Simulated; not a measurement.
Input file:

```
crystal:
  lattice:
    - [9.2586444657, 0.0, 0.0]
    - [0.0, 6.5468502863, 0.0]
    - [0.0, 0.0, 20.6293222328]
  atoms:
    - { symbol: In, position: [0.25, 0.5, 0.3877975199] }
    - { symbol: In, position: [0.75, 0.5, 0.3877975199] }
    - { symbol: Sb, position: [0.5, 0.25, 0.3877975199] }
    - { symbol: Sb, position: [0.0, 0.25, 0.3877975199] }
    - { symbol: In, position: [0.5, 0.0, 0.5] }
    - { symbol: In, position: [0.0, 0.0, 0.5] }
    - { symbol: Sb, position: [0.75, 0.75, 0.5] }
    - { symbol: Sb, position: [0.25, 0.75, 0.5] }
    - { symbol: In, position: [0.75, 0.5, 0.6122024801] }
    - { symbol: In, position: [0.25, 0.5, 0.6122024801] }
    - { symbol: Sb, position: [0.0, 0.25, 0.6122024801] }
    - { symbol: Sb, position: [0.5, 0.25, 0.6122024801] }
basis:
  ecutwfc: 420
kpoints:
  mp_grid: { grid: [2, 3, 1] }
hamiltonian:
  xc: pbe
  dispersion: d3bj
scf:
  occupations: { method: gaussian, width: 0.1 }
output:
  forces: true
  eigenvalues: true
  write_density: true
  write_potential: true
  elf: true
  volumetric_format: npy
relax:
  adjacent_minimum: "off"
  f_tol: 0.03
  max_steps: 70
  constraints: [{ sites: [0, 1, 2, 3] }]
efield:
  axis: 3
  dipole_correction: true
  ramp_width: 0.04
```

Run with:

```sh
dft run input.yaml --threads 4 --pin off --max-ram 10240MiB --backend cpu --events-out ev --progress --plain --runs-dir out
```

The fields are those of the run's last geometry, not of the input's.

Relaxed with some atoms or directions held in place (force components of up to 0.7 eV/Å remain).

All numbers below come from an electronic-structure code, DFT PBE+D3(BJ), scalar-relativistic, plane waves, PAW.

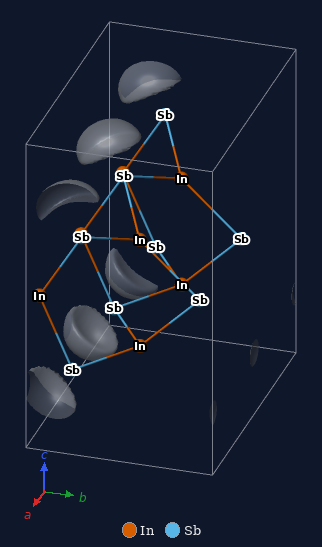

InSb (slab). Isosurface of the electron localisation function at 0.75 (grey), seen at an oblique angle. Only the valence region is drawn (cores and ρ < 0.01 e/Å³ removed). Sticks mark near contacts.

Where are the electrons localised?

The ELF exceeds this value in four lobes on Sb, pointing away from the bonds (lone pairs), counted in one cell of 12 atoms. Counts are for one cell; the picture repeats the cell along the surface.

Values along some short contacts:
In–Sb (2.83 Å): the ELF reaches about 0.60 near the midpoint. In–Sb (2.90 Å): the ELF peaks at about 0.65 between the atoms.

A run of the PBE+D3(BJ) relaxation behind this (12 atoms in its input) took 1.8 min on 4 threads of Arm Neoverse V2, with a peak memory of 2.2 GiB. The host was shared, so the time is rough. The program was a development build.
